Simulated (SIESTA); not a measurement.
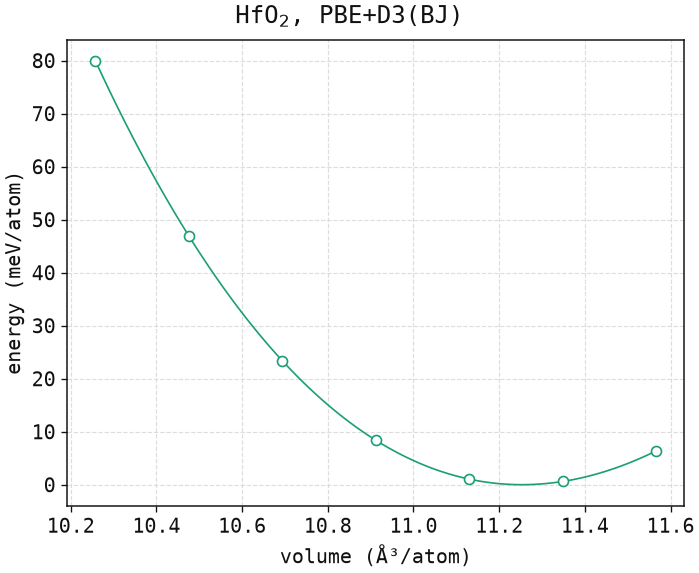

Method: DFT in numerical atomic orbitals with pseudopotentials, no spin polarisation; energies at scaled volumes of the given cell, shape and fractions fixed, counted from the fit's minimum, third-order Birch-Murnaghan fit (SIESTA 5.4.2). Level: PBE with D3(BJ).

k mesh 6×6×4; occupations Fermi–Dirac; smearing width 0.05 eV; potentials PseudoDojo 0.4 standard, converted to PSML; program settings basis DZP, mesh cutoff 800 Ry.

Structure:
```yaml
crystal:
  lattice:
    - [3.55802, 0.00000, 0.00000]
    - [0.00000, 3.55802, 0.00000]
    - [0.00000, 0.00000, 5.17186]
  atoms:
    - { symbol: Hf, position: [0.00000, 0.00000, 0.00000] }
    - { symbol: Hf, position: [0.50000, 0.50000, 0.50000] }
    - { symbol: O, position: [0.00000, 0.50000, 0.19721] }
    - { symbol: O, position: [0.50000, 0.00000, 0.30279] }
    - { symbol: O, position: [0.50000, 0.00000, 0.80279] }
    - { symbol: O, position: [0.00000, 0.50000, 0.69721] }
```

Figure. Energy against volume for HfO₂, space group P4_2/nmc (No. 137).

A third-order Birch–Murnaghan fit gives V0 = 11.25 Å³/atom, B0 = 246 GPa and B′ = 4.5. The energy is 79.95 meV/atom at volume 10.26 Å³/atom and 6.39 meV/atom at 11.57 Å³/atom; the lowest computed point is at volume 11.35 Å³/atom (0.61 meV/atom).

Keep in mind: short basis over semicore shells; the atomic fractions, and in a volume scan the shape, are frozen while scaling, which makes layered, chain and framework solids too stiff.

Timing: the PBE+D3(BJ) equation of state behind this (6 atoms in its input) took 14 min of wall time on one thread of Arm Neoverse V1. The host was shared with other jobs.
